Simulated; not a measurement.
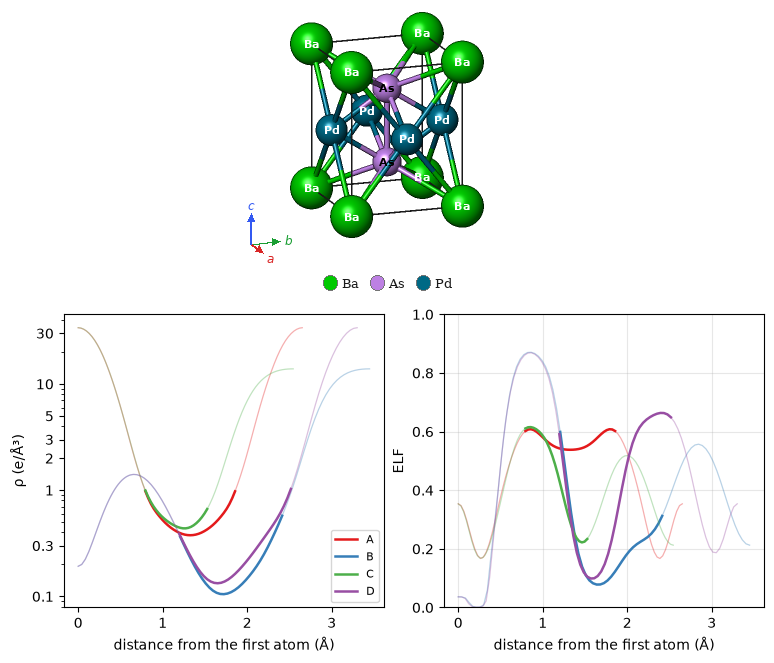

*BaAs₂Pd₂. Valence charge density (pseudo) and electron localisation function along straight lines between neighbouring atoms. Thin, pale parts lie inside the atomic spheres. The structure is drawn too.*

Space group P4/mmm; a structure from a database of computed crystals, not necessarily the ambient phase; changed on purpose from its base cell (volume × 0.88, shape and atoms relaxed); computed pressure about 10 GPa in this cell.

The calculation used DFT PBE, scalar-relativistic, plane waves, PAW.

The density is the valence pseudo-density of a PAW calculation; it isn't the true density close to the nuclei.

```xyz
5
Lattice="4.2757 0.0000 0.0000 0.0000 4.2757 0.0000 0.0000 0.0000 5.4115" Properties=species:S:1:pos:R:3 pbc="T T T"
Ba    0.0000    0.0000    0.0000
As    2.1378    2.1378    4.0856
As    2.1378    2.1378    1.3259
Pd    2.1378    0.0000    2.7058
Pd    0.0000    2.1378    2.7058
```

Question: Which curve belongs to which contact (As–As, As–Pd, Ba–As and Ba–Pd)? The first atom named is at distance zero.

Answer: Curve A: As–As (2.65 Å): the density is about 0.38 e/Å³ at the midpoint; the ELF peaks at about 0.60 between the atoms. Curve B: Ba–Pd (3.45 Å): ρ is about 0.1 e/Å³ halfway; the ELF is about 0.10 at the midpoint: no shared electron pair shows on this line. Curve C: As–Pd (2.54 Å): the density is about 0.44 e/Å³ at the midpoint; the ELF is about 0.35 at the midpoint and 0.20 at its lowest between the atoms. Curve D: Ba–As (3.30 Å): ρ at the midpoint is about 0.13 e/Å³; the ELF is about 0.10 at the midpoint; no shared electron pair shows on this line.

The PBE fixed-volume relaxation behind this (5 atoms in its input) took 37 s of wall time on 2 threads of Arm Neoverse V1, with a peak memory of 0.54 GiB. The command was `dft run input.yaml --threads 2 --pin off --max-ram 5120MiB --backend cpu --events-out ev --progress --plain --runs-dir out`. The host was shared, so the time is rough. The program was a development build.
